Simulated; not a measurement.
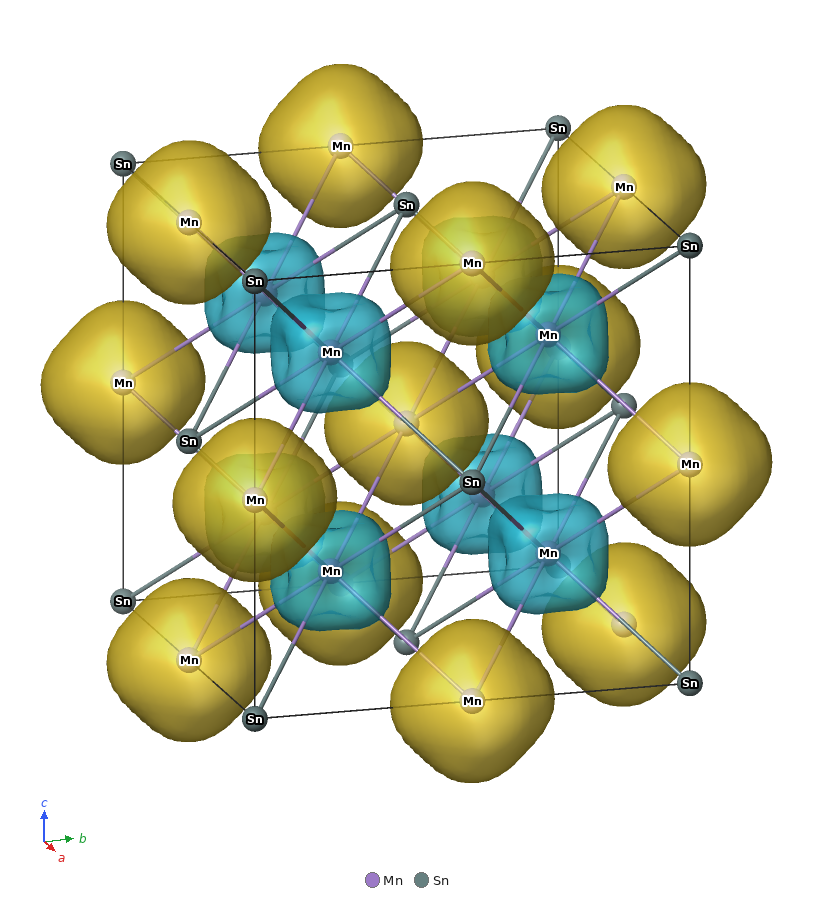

Figure 1: Mn₃Sn. Isosurfaces of the magnetisation density (up minus down) at +0.1 (yellow) and −0.1 e/Å³ (cyan), seen slightly off an axis. Sticks mark near contacts.

Space group Fm-3m; a structure taken from a database or generated by program, which may or may not match a known phase; spin-polarised.

Level of theory: DFT PBE, scalar-relativistic, plane waves, PAW.

The density is the valence pseudo-density of a PAW calculation; it isn't the true density close to the nuclei.

```xyz
16
Lattice="6.0374 0.0000 0.0000 0.0000 6.0374 0.0000 0.0000 0.0000 6.0374" Properties=species:S:1:pos:R:3 pbc="T T T"
Mn    4.5281    1.5094    1.5094
Mn    1.5094    4.5281    1.5094
Mn    1.5094    1.5094    4.5281
Mn    4.5281    4.5281    4.5281
Mn    1.5094    1.5094    1.5094
Mn    4.5281    4.5281    1.5094
Mn    4.5281    1.5094    4.5281
Mn    1.5094    4.5281    4.5281
Mn    3.0187    0.0000    0.0000
Mn    0.0000    3.0187    0.0000
Mn    0.0000    0.0000    3.0187
Mn    3.0187    3.0187    3.0187
Sn    0.0000    0.0000    0.0000
Sn    3.0187    3.0187    0.0000
Sn    3.0187    0.0000    3.0187
Sn    0.0000    3.0187    3.0187
```

Question: Describe the spin distribution.

Answer: The largest spin moments sit on Mn: +3.1 μB (×4) and −1.1 μB (×8) in one cell of 16 atoms: ferrimagnetic (opposed moments on unlike sites) in this solution. The cell of the calculation (4 atoms) carries 1.0 μB of net spin moment.

A run of the PBE cell relaxation behind this (4 atoms in its input) took 2 min of wall time on one thread of Intel Xeon Platinum 8259CL (Skylake/Cascade Lake), with a peak memory of 0.7 GiB. The command was `dft run input.yaml --threads 1 --pin off --max-ram 2560MiB --backend cpu --events-out ev --progress --plain --runs-dir out`. The host was shared, so the time is rough. The program was a development build.
